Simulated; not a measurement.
Consider Ru.

Input

```
crystal:
  lattice:
    - [2.6719575171, 0.0, 0.0]
    - [-1.3359787585, 2.3139830876, 0.0]
    - [0.0, 0.0, 4.229948237]
  atoms:
    - { symbol: Ru, position: [0.3333333333, 0.6666666667, 0.25] }
    - { symbol: Ru, position: [0.6666666667, 0.3333333333, 0.75] }
basis:
  ecutwfc: 420
kpoints:
  mp_grid: { grid: [18, 18, 10] }
hamiltonian:
  xc: lda
scf:
  occupations: { method: gaussian, width: 0.1 }
output:
  forces: true
  stress: true
  eigenvalues: true
  write_density: true
  write_potential: true
  elf: true
  volumetric_format: npy
relax:
  adjacent_minimum: "off"
  f_tol: 0.005
  max_steps: 80
  cell: { stress_tol: 0.05 }
```

Command:

```sh
dft run input.yaml --threads 4 --pin off --max-ram 8192MiB --backend cpu --events-out ev --progress --plain --runs-dir out
```

Below, planes, directions and counts refer to the conventional cell (a = 2.67 Å, b = 2.67 Å, c = 4.23 Å, α = 90.00°, β = 90.00°, γ = 120.00°).

The fields are those of the run's last geometry, not of the input's.

Space group P6₃/mmc; a cell that goes back to a database of computed crystals (as listed there, or changed since), not necessarily the ambient phase; computed without spin polarisation.

Method: DFT LDA, scalar-relativistic, plane waves, PAW.

Question: What will maps of the valence pseudo-density and electron localisation function show?

Answer: Ru–Ru (2.67 Å): the density is about 0.41 e/Å³ at the midpoint; the ELF is about 0.30 at the midpoint.

Question: Metal or insulator at this level of theory?

Answer: It is gapless in this calculation (a metal or semimetal).

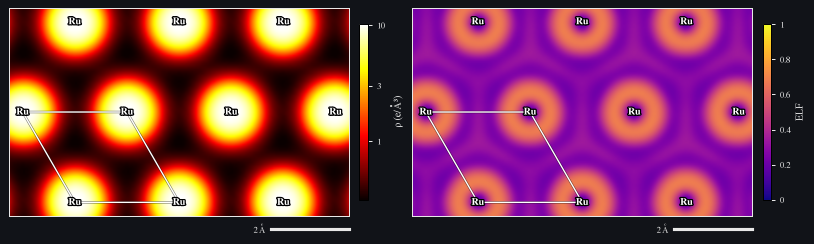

Computed valence pseudo-density and electron localisation function on the (001) plane of the conventional cell, in this order. 

In a PAW calculation such maps are meaningful between the atoms, not at the nuclei.

A run of the LDA cell relaxation behind this (2 atoms in its input) took 5.9 s (wall time) on 4 threads of Arm Neoverse V2, with a peak memory of 0.39 GiB. The host was shared, and the program was a development build.
